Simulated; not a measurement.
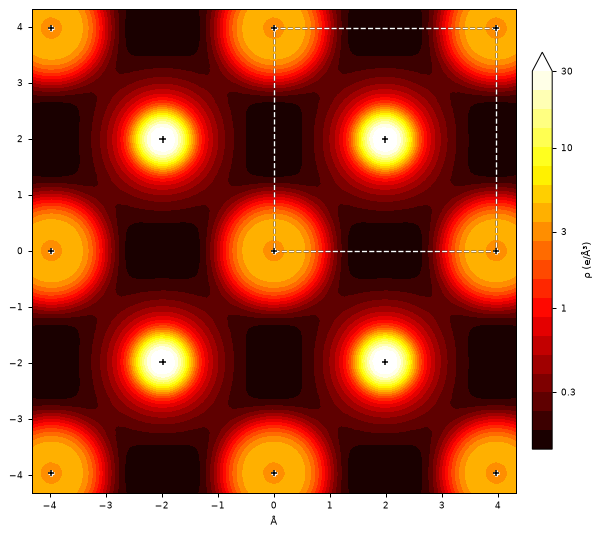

The valence charge density (pseudo) on a plane through atoms (crosses mark nuclei in the plane).

Theory: Kohn-Sham DFT of a periodic cell, r2SCAN, spin-orbit coupling, built-in PAW.

Candidates:
A. InBi, a = 6.77 Å, b = 6.77 Å, c = 6.77 Å, α = 90.00°, β = 90.00°, γ = 90.00°. Space group F-43m; a structure from a database of computed crystals, not necessarily the ambient phase.
B. ZrGa$_{3}$, a = 3.97 Å, b = 3.97 Å, c = 8.73 Å, α = 90.00°, β = 90.00°, γ = 90.00°. Space group I4/mmm.

Q: Which system is this?

A: Candidate B: ZrGa$_{3}$ on the (001) plane of the conventional cell, which holds Zr and Ga. Zr–Ga (2.81 Å): ρ at the midpoint is about 0.25 e/Å³.

Of two timed runs behind this (r2SCAN band structure with spin-orbit coupling), the shorter needed 48 s of wall time and the longer 4.2 min, on 2 threads of Arm Neoverse V1 or Arm Neoverse V2. Shared hosts; development build.
